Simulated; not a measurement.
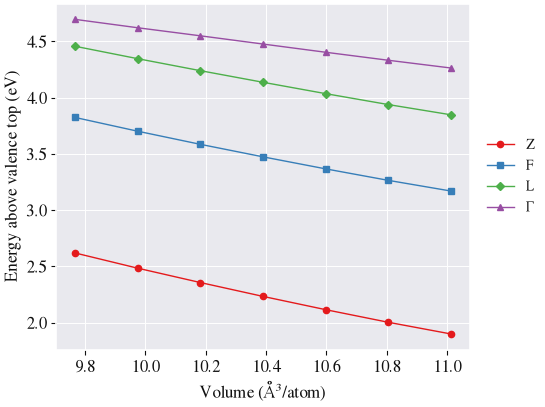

Lowest conduction level at each named k point, counted from the valence-band top at Z. In reduced coordinates of the cell that was run, Z is (0.5, 0.5, 0.5), F is (0.5, 0.5, 0) and L is (0.5, 0, 0).

System: MgO₂, space group R-3m, 3 atoms in the primitive cell. The cell is scaled at fixed shape and fractional positions. At 10.39 Å³/atom, a = 3.210 Å, c = 10.482 Å (hexagonal axes). PBEsol, built-in PAW, no spin polarisation, no spin-orbit coupling, 10×10×10 k mesh, 420 eV cutoff, Fermi-Dirac smearing of 0.05 eV.

### How does each level move from 9.77 Å³/atom to 11.01 Å³/atom?

Z falls by 0.72 eV, F falls by 0.65 eV, L falls by 0.61 eV and Γ falls by 0.44 eV.

### Which of these conduction levels is lowest, and does that change?

The lowest is the one at Z, over the whole range, so among these points the gap stays direct.

### What are the deformation potentials dE/d ln V?

Straight lines against ln V have slopes of −6.0 eV at Z, −5.5 eV at F, −5.1 eV at L and −3.6 eV at Γ.

The values:
```csv
volume,Z (eV),F (eV),L (eV),Γ (eV)
9.77 Å³/atom,2.62,3.82,4.46,4.70
9.97 Å³/atom,2.48,3.70,4.35,4.62
10.18 Å³/atom,2.36,3.58,4.24,4.55
10.39 Å³/atom,2.23,3.47,4.14,4.48
10.60 Å³/atom,2.11,3.37,4.04,4.40
10.81 Å³/atom,2.00,3.26,3.94,4.33
11.01 Å³/atom,1.90,3.17,3.85,4.26
```

The PAW data sets were made with another functional. LDA, GGA and most meta-GGA functionals understate gaps. The cell comes from a database of computed structures, and whether it is the stable form of this composition wasn't checked.

Cost: 7 timed runs behind this (PBEsol single point; inputs of 3 atoms) needed 1.8 to 2.6 s of wall time each (median 1.9 s), on one thread of Intel Xeon at 2.3 GHz. Launch command: `dft run input.yaml --threads 1 --pin off --max-ram 3584MiB --backend cpu --events-out ev --progress --plain --runs-dir out`. The hosts were shared, and the program was a development build.
